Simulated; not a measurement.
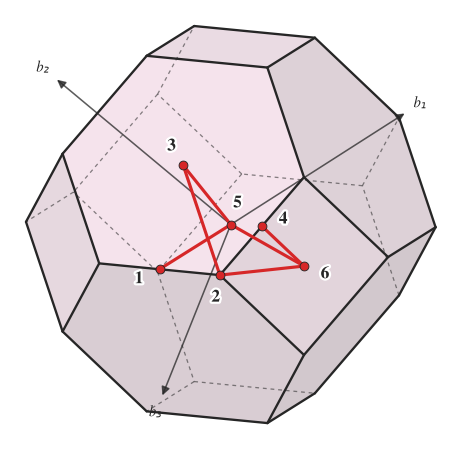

The first Brillouin zone of a face-centred cubic lattice (cF; extended symbol cF2) is drawn with its special points numbered. Crystal: CdO, the input geometry of an electronic-structure calculation (not necessarily at equilibrium); the starting structure was generated, so it need not be a known form of this composition. All values are computed from the atomic coordinates in the standard setting (tolerance 0.002 Å).

a = 5.071 Å, b = 5.071 Å, c = 5.071 Å, α = 90.00°, β = 90.00°, γ = 90.00°.

Labels and path follow the convention of Hinuma et al. (2017), as computed by seekpath; the arrows show the directions of the reciprocal primitive vectors b₁, b₂, b₃, in which coordinates are given.

Q: Give the label and coordinates of each numbered point.

A:
```
no.  label      coordinates
  1      K  (3/8, 3/8, 3/4)
  2      W  (1/2, 1/4, 3/4)
  3      L  (1/2, 1/2, 1/2)
  4      U  (5/8, 1/4, 5/8)
  5      Γ        (0, 0, 0)
  6      X    (1/2, 0, 1/2)
```

The HSE06 single point behind this (2 atoms in its input) took 2.9 s of wall time on 4 threads of Arm Neoverse V2. Launch command: `dft run input.yaml --threads 4 --pin off --max-ram 3686MiB --backend cpu --events-out ev --progress --plain --runs-dir out`. The host was shared, and the program was a development build.
